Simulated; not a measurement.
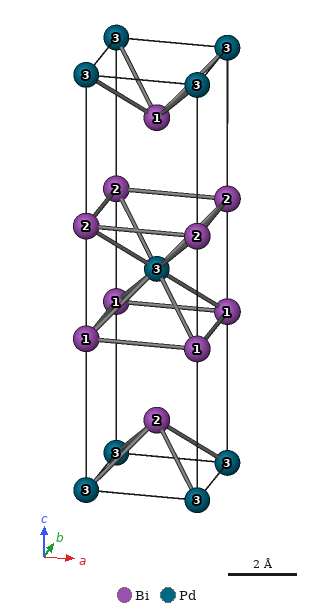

The starting point is solid Bi$_{2}$Pd (built on the Bi2Pd-type type). Style: ball-and-stick. Shown: the conventional cell (2 times the calculation's cell), slightly off an axis. Lengths and directions refer to the drawn axes.

These are results of DFT PBE, scalar-relativistic, plane waves, PAW, not measurements. Settings: plane-wave cutoff 420 eV; k-point mesh 14 × 14 × 14; occupations gaussian; smearing width 0.05 eV; no spin polarisation.

Change: The cell is strained by +0.5 % roughly along [3 0 −1], −0.5 % roughly along [3 0 1], none along the third axis (volume 0.0 %), the atoms keeping their fractional coordinates. No relaxation follows.

**What does the calculation give for the changed structure?**

Some distances before and after: Bi–Pd 2.999 → 2.989 to 3.009 Å. The space group (tolerance 0.01 Å) goes from I4/mmm (No. 139) to C2/m (No. 12). The energy changes by less than 1 meV per atom. Pressure: 0.0 GPa before, 0.0 GPa after. The principal stresses (compression positive) are 0.2 GPa roughly along [3 0 1], −0.2 GPa along [3 0 −1], none along the third axis. The largest forces, 0.017 eV/Å, act on Bi1 and Bi2. Both are metals.

Wall-clock times with 3 atoms in the input: PBE single point, 18 s; PBE cell relaxation, 41 s. They ran on 4 threads of Arm Neoverse V2. Launch command: `dft run input.yaml --threads 4 --pin off --max-ram 7168MiB --backend cpu --events-out ev --progress --plain --runs-dir out`. Each time covers all that its run computed. The hosts were shared, so the times are rough. The program was a development build.
